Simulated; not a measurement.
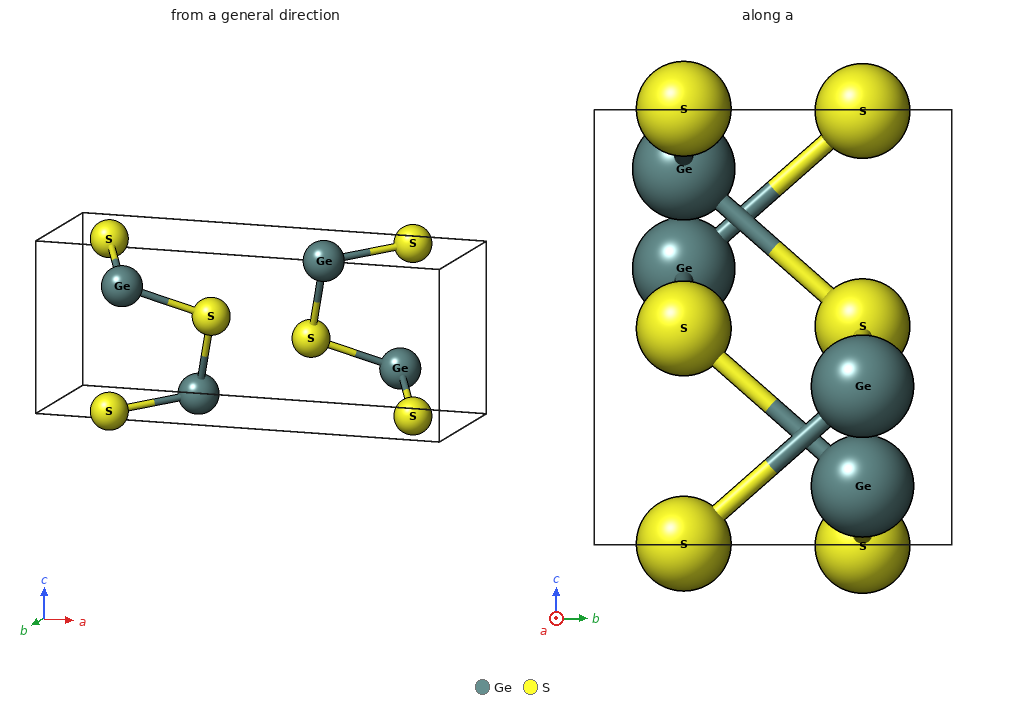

We look at a ball-and-stick model of the crystal from a general direction and along the a axis. One conventional unit cell is framed, with atoms on its boundary repeated.

Cell parameters: a = 10.79 Å, b = 3.66 Å, c = 4.46 Å, α = 90.00°, β = 90.00°, γ = 90.00°.

Bonding distances used: Ge–S up to 2.93 Å (cut-off distances).

### Work out the formula from the picture.

GeS. The cell holds 4 Ge, 4 S, counting shared atoms by their share.

### Which of the 230 space groups is it?

Pnma (No. 62), with Ge on 4c and S on 4c.

### Describe the connectivity.

The contacts within bonding distance build GeS layers parallel to (100).

The structure comes from a structure listed in the Materials Project. Earlier steps of the study, as a rule a relaxation of our own, may have changed the cell and positions, so they can lie some per cent off the listed ones. It was run through an electronic-structure code as a DFT input.

Cost: a run of the PBE single point behind this (32 atoms in its input) took 7.3 s on 4 threads of Arm Neoverse V1, with a peak memory of 1.5 GiB. The host was shared, and the program was a development build.
